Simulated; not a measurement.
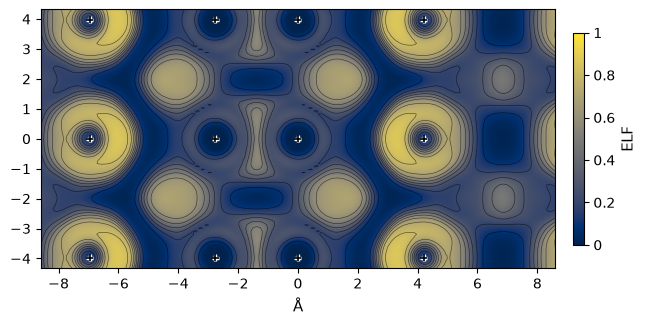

The electron localisation function on a plane through atoms (crosses mark nuclei in the plane).

Computed with Kohn-Sham DFT of a periodic cell, PBEsol with D4, built-in PAW.

Candidates:
A. Zn, a = 3.03 Å, b = 3.03 Å, c = 3.03 Å, α = 90.00°, β = 90.00°, γ = 90.00°. Space group Im-3m; a cell that goes back to a database of computed crystals (as listed there, or changed since), not necessarily the ambient phase.
B. InSe, a = 3.97 Å, b = 3.97 Å, c = 16.49 Å, α = 90.00°, β = 90.00°, γ = 120.00°. Space group P6₃/mmc.

Q: Which candidate gave the map?

A: Candidate B: InSe on the (11̄0) plane of the conventional cell, which holds In and Se. In–In (2.76 Å): the ELF reaches about 0.55 near the midpoint.

Cost: of two timed runs behind this (PBEsol+D4 cell relaxation), the shorter needed 3 s of wall time and the longer 47 s, on 2 to 4 threads of Arm Neoverse V1 or Arm Neoverse V2. The hosts were shared, so the times are rough. The program was a development build.
